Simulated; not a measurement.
## Electronic structure of Mg15O16 (cell with a defect) in real space

```xyz
31
Lattice="-4.2140 4.2140 -4.2140 4.2140 4.2140 4.2140 4.2140 -4.2140 -4.2140" Properties=species:S:1:pos:R:3 pbc="T T T"
Mg    4.1711    4.2097    4.1680
Mg    4.2553    2.0605   -2.1109
Mg   -2.1079    4.2096   -2.1110
Mg    6.3202    2.0605   -0.0461
Mg    0.0413    4.2096    0.0381
Mg    4.2553   -2.0693   -2.1110
Mg    2.1061    4.2096   -2.1110
Mg    4.1711    4.2096    0.0381
Mg    2.1061    2.1447   -4.2601
Mg    4.1711    2.1447    2.1031
Mg    2.1062   -0.0044   -2.1110
Mg    4.2554   -0.0044   -0.0461
Mg    2.1061    6.2746    0.0382
Mg   -0.0429    2.0605   -2.1109
Mg    2.1061    2.1447    0.0381
O     4.1140   -0.0044   -2.1110
O     2.1062    4.2096   -4.1188
O     2.1061    2.1026   -2.1109
O     4.2132    4.2096   -2.1109
O     4.2132    2.1026   -0.0039
O     2.1061   -0.0044   -4.2180
O     2.1061    6.3166   -2.1109
O    -0.0008    4.2096   -2.1109
O     2.1062    4.2097   -0.1031
O    -0.0009    2.1027   -4.2180
O    -2.1080    6.2176   -2.1110
O     0.0983   -0.0044   -2.1110
O    -2.1079    4.2096   -4.2180
O    -0.0009    6.3166   -0.0039
O    -2.1078    2.2018   -2.1109
O    -0.0009    2.1026   -0.0040
```

Spin-polarised.

These are results of DFT PBEsol, scalar-relativistic, plane waves, PAW, not measurements.

The density is the valence pseudo-density of a PAW calculation; it isn't the true density close to the nuclei.

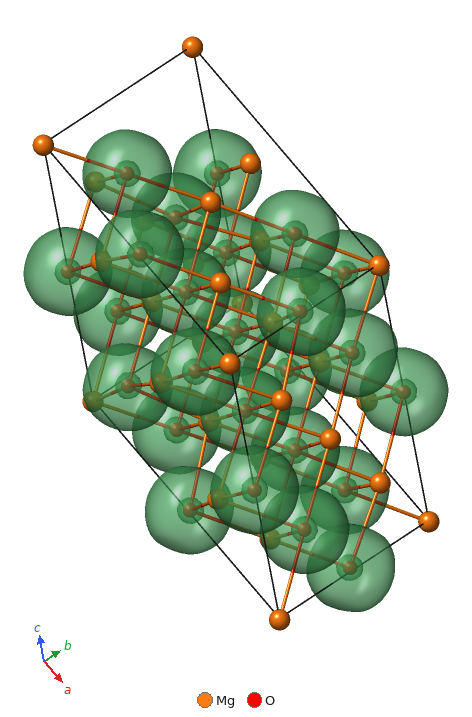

Figure 1. Isosurface of the electron localisation function at 0.6 (green), seen slightly off an axis. Core shells and regions of very low density are left out. Sticks mark near contacts.

### Describe the localisation domains.

The surface consists of 16 regions wrapped around O (the valence shell of each), counted in one cell of 31 atoms. Regions shared between cells count once. Along the contacts the grid gives the following. Mg–O (2.01 Å): the ELF peaks at about 0.80 in the valence shell of O, 0.6 Å from its nucleus, and is about 0.30 at the midpoint; a closed-shell, largely ionic contact. Mg–O (2.07 Å): the ELF peaks at about 0.85 in the valence shell of O, 0.6 Å from its nucleus, and is about 0.35 at the midpoint (an ionic contact with no shared pair).

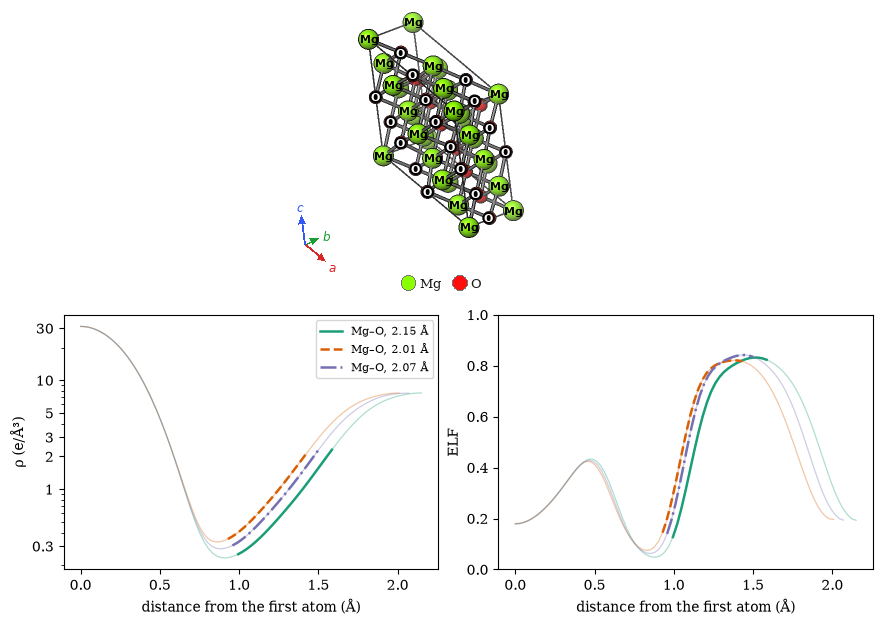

Figure 2. Valence electron density and electron localisation function along straight lines between neighbouring atoms. Thin, pale parts lie inside the atomic spheres. The structure is drawn too.

### What kind of bonding do the profiles show?

Mg–O (2.15 Å): ρ is about 0.3 e/Å³ halfway; the ELF peaks at about 0.85 in the valence shell of O, 0.6 Å from its nucleus, and is about 0.30 at the midpoint (a largely ionic contact).
Mg–O (2.01 Å): ρ at the midpoint is about 0.41 e/Å³; the ELF peaks at about 0.80 in the valence shell of O, 0.6 Å from its nucleus, and is about 0.30 at the midpoint (a largely ionic contact).
Mg–O (2.07 Å): ρ is about 0.36 e/Å³ halfway; the ELF peaks at about 0.85 in the valence shell of O, 0.6 Å from its nucleus, and is about 0.35 at the midpoint: a largely ionic contact.

The PBEsol relaxation behind this (31 atoms in its input) took 72 s of wall time on 8 threads of Arm Neoverse V1, with a peak memory of 1.8 GiB. Launch command: `dft run input.yaml --threads 8 --pin off --max-ram 16384MiB --backend cpu --events-out ev --progress --plain --runs-dir out`. The host was shared, so the time is rough. The program was a development build.
